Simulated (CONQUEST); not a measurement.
# GaP: 7 runs along one coordinate

System: GaP (F-43m, 4 atoms in the cell).
Method: Kohn-Sham DFT of a periodic cell, PBE, PseudoDojo NC PBE, no spin polarisation (CONQUEST 1.3).

The 7 runs differ only in the geometry, by an even scaling of the cell at fixed fractional positions. The structure derives from an entry of the Crystallography Open Database.

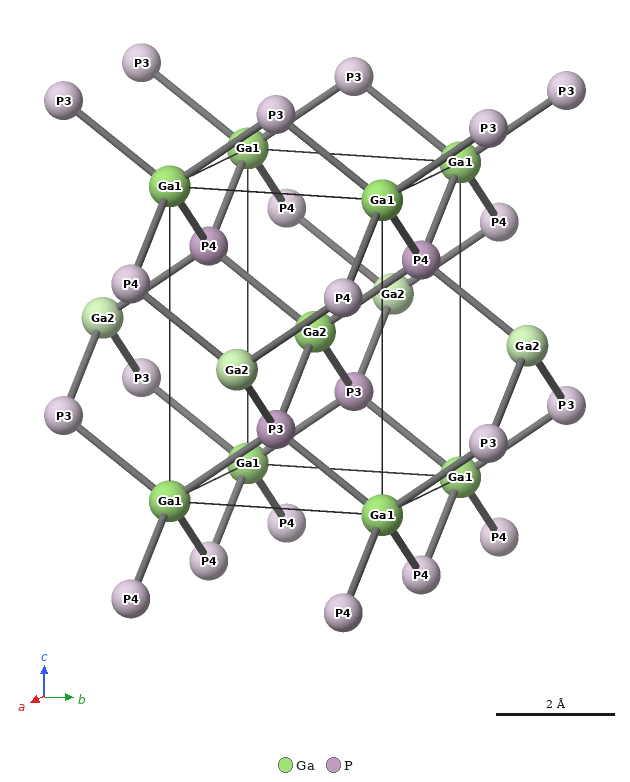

Figure 1. The structure of run 4 (ball-and-stick view of the cell of the calculation, seen slightly off an axis; neighbours outside the cell are drawn fainter; atoms are numbered from 1 in the order of the input).

**Input of run 4**
```
IO.Title GaP
IO.Coordinates coords.dat
IO.FractionalAtomicCoords T
IO.Iprint 2
IO.Iprint_init 1
General.NumberOfSpecies 2
General.PseudopotentialType hamann
AtomMove.TypeOfRun static
AtomMove.FullStress T
Grid.PointsAlongX 36
Grid.PointsAlongY 36
Grid.PointsAlongZ 60
DM.SolutionMethod diagon
Diag.MPMesh T
Diag.GammaCentred T
Diag.MPMeshX 7
Diag.MPMeshY 7
Diag.MPMeshZ 5
Diag.kT 0.00183747
minE.SCTolerance 1e-6
SC.MaxIters 100
IO.AtomChargeOutput T
%block ChemicalSpeciesLabel
1 69.720 Ga
2 30.970 P
%endblock
```

Command:
```bash
Conquest
```

Lattice vectors (Å) and fractional positions of run 4:
```
   3.854086    0.000000    0.000000
   0.000000    3.854086    0.000000
   0.000000    0.000000    5.450500
Ga  0.000000  0.000000  0.000000
Ga  0.500000  0.500000  0.500000
P   0.000000  0.500000  0.250000
P   0.500000  0.000000  0.750000
```

Run 2 has the same physical settings and fractional positions; its lattice vectors (Å) are:
```
   3.801997    0.000000    0.000000
   0.000000    3.801997    0.000000
   0.000000    0.000000    5.376836
```

**Results, with one run withheld**

```csv
run,volume per atom (Å³),"free energy per atom, from the lowest run given (meV)",pressure (GPa),gap on the mesh (eV)
1,19.026,79.64,11.64,2.11
2,19.431,?,?,?
3,19.836,32.82,7.14,1.99
4,20.240,17.35,5.01,1.81
5,20.645,7.52,2.93,1.63
6,21.050,2.03,1.54,1.46
7,21.455,0.00,0.09,1.30
```

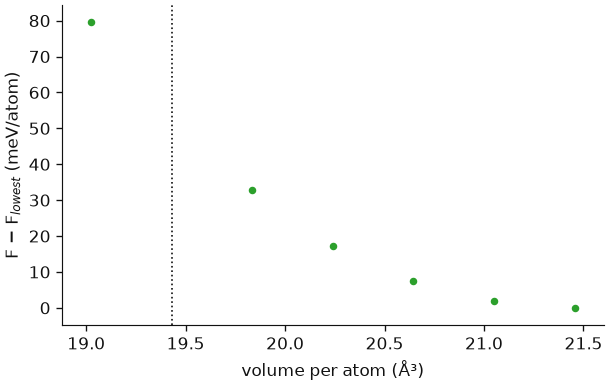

Figure 2. Free energy per atom of the runs given; the dotted line marks run 2.

What should run 2 give?

A cubic polynomial in V^(−2/3) (the Birch–Murnaghan form), fitted to the 6 runs given, misses them by at most 0.29 meV per atom. With x = V^(−2/3) − 0.13416 Å⁻², it reads F = 14.428 + 6270.2 x + 6.9313e+05 x² + 1.705e+06 x³ (meV per atom). At run 2 it gives 53.09 meV per atom, and the run itself gives 53.39. The slope of the fit gives a pressure −dF/dV of 9.26 GPa there, and the run prints 9.20 GPa. The two needn't agree exactly: the fit is approximate, and the printed stress carries an error of its own. The fit has its minimum at 21.444 Å³ per atom, where V d²F/dV² gives 74.6 GPa: the bulk modulus at this level, since symmetry fixes the shape and the positions. The gap on the mesh lies between 1.30 eV (run 7) and 2.14 eV (run 2); run 2 has 2.14 eV. These are gaps of this functional on this mesh, which can miss the band edges; they aren't the measured gap.

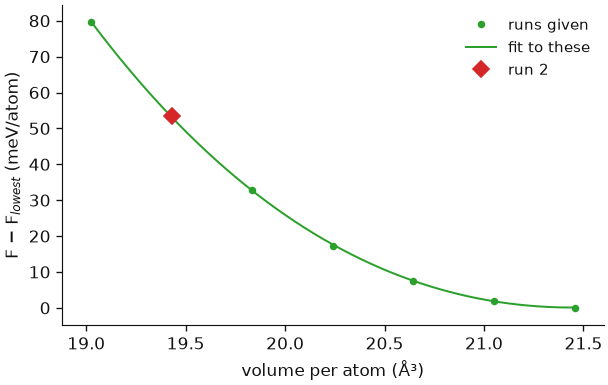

Figure 3. The fit and the withheld run.

**Some lines of the output (run 2)**
```
[...]
    Job title: GaP
      Using Fermi-Dirac smearing
          DFT Total Energy                 :      -166.757352891024652 Ha
          DFT Total Energy                 :      -166.776346078153011 Ha
          DFT Total Energy                 :      -166.776392968547839 Ha
          DFT Total Energy                 :      -166.776401867777139 Ha
          DFT Total Energy                 :      -166.776401994757890 Ha
          DFT Total Energy                 :      -166.776401999651966 Ha
      |* DFT total energy        =      -166.776401999651966 Ha
    force: Average pressure:      9.20189973 GPa
```

Notes: Points of doubt noted for this run: small atomic basis. With a small basis of atomic orbitals these values can differ much from converged plane-wave results.

Timing: 7 timed runs behind this (PBE equation of state) took 40 to 46 s of wall time each (median 44 s), on one thread of Intel Xeon Platinum 8259CL (Skylake/Cascade Lake). The hosts were shared, so the times are rough.
